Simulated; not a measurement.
ZrPbO3

Input file:

```
crystal:
  lattice:
    - [3.0497447671, 1.7607709623, 2.5699106785]
    - [-3.0497447671, 1.7607709623, 2.5699106785]
    - [0.0, -3.5215419245, 2.5699106785]
  atoms:
    - { symbol: Zr, position: [0.5106940551, 0.5106940551, 0.5106940551] }
    - { symbol: Pb, position: [0.9473650167, 0.9473650167, 0.9473650167] }
    - { symbol: O, position: [0.556071035, 0.556071035, 0.0368775149] }
    - { symbol: O, position: [0.556071035, 0.0368775149, 0.556071035] }
    - { symbol: O, position: [0.0368775149, 0.556071035, 0.556071035] }
basis:
  ecutwfc: 420
kpoints:
  mp_grid: { grid: [6, 6, 6] }
hamiltonian:
  xc: pbe
scf:
  occupations: { method: gaussian, width: 0.02 }
output:
  forces: true
  stress: true
  eigenvalues: true
  write_density: true
  write_potential: true
  elf: true
  volumetric_format: npy
relax:
  adjacent_minimum: "off"
  f_tol: 0.01
  max_steps: 30
  cell: { stress_tol: 0.1, fix: [volume] }
```

Launched as:

```sh
dft run input.yaml --threads 1 --pin off --max-ram 2560MiB --backend cpu --events-out ev --progress --plain --runs-dir out
```

Below, planes, directions and counts refer to the conventional cell (a = 6.08 Å, b = 6.08 Å, c = 7.76 Å, α = 90.00°, β = 90.00°, γ = 120.00°).

The fields are those of the relaxed geometry.

Space group R3m; a structure taken from a database or generated by program, which may or may not match a known phase; changed on purpose from its base cell (volume × 1.10, shape and atoms relaxed); computed pressure about −8 GPa in this cell.

Level of theory: DFT PBE, scalar-relativistic, plane waves, PAW.

Core electrons are frozen (PAW), and the valence fields are smoothed inside the atomic spheres.

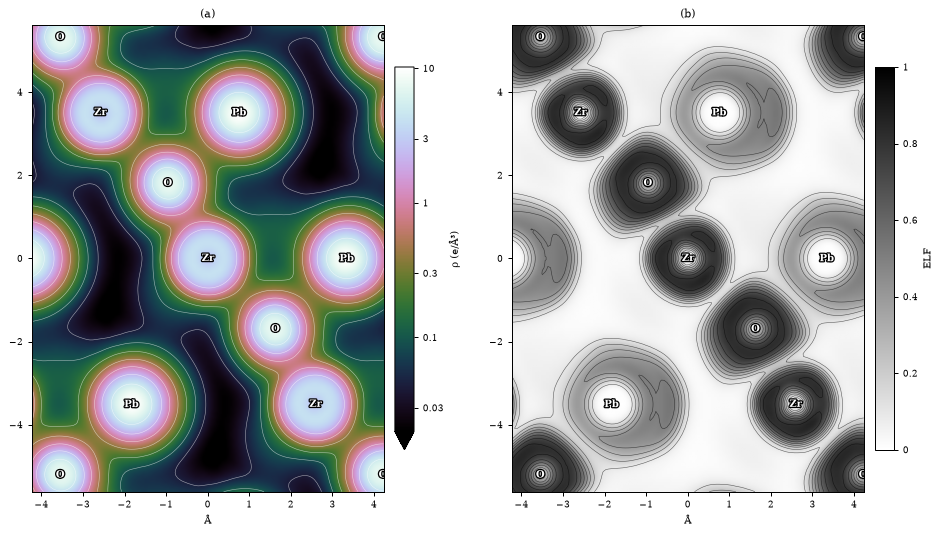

Figure 1. (a) valence charge density (pseudo); (b) electron localisation function on the (110) plane of the conventional cell.

What does the map show?

Atoms in the plane: Zr, Pb and O.
Zr–O (2.05 Å): ρ at the midpoint is about 0.77 e/Å³; the ELF peaks at about 0.80 in the valence shell of O, 0.6 Å from its nucleus, and drops to about 0.25 between the two atoms; no localised pair shows between them.
Pb–O (2.42 Å): the density is about 0.38 e/Å³ at the midpoint; the ELF is about 0.15 at the midpoint: no shared electron pair shows on this line.
Zr–O (2.36 Å): ρ at the midpoint is about 0.36 e/Å³; the ELF peaks at about 0.85 in the valence shell of O, 0.6 Å from its nucleus, and drops to about 0.10 between the two atoms: no localised pair shows between them.
Between the atoms the lowest density in this plane is 0.02 e/Å³.
The features right at Zr lie inside the PAW spheres, where the map follows smoothed inner orbitals and isn't to be read closely.

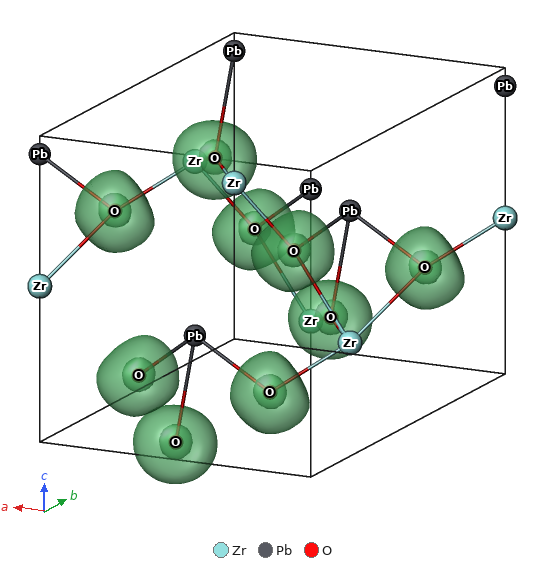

Figure 2. Isosurface of the ELF at 0.7 (green), seen at an oblique angle. Only the valence region is drawn (cores and ρ < 0.01 e/Å³ removed). Sticks mark near contacts.

Identify the bonds, lone pairs and shells in this picture.

At this value the surface marks out nine regions wrapped around O (the valence shell of each), counted in one cell of 15 atoms. Regions shared between cells count once.

Does the calculation make it a metal, or give it a gap?

It is gapped, with a Kohn–Sham gap of 3.2 eV at the computed k-points, an upper bound to the gap of this method.

Cost: the PBE fixed-volume relaxation behind this (5 atoms in its input) needed 52 s of wall time on one thread of Arm Neoverse V2, with a peak memory of 0.37 GiB. The host was shared with other jobs. The program was a development build.
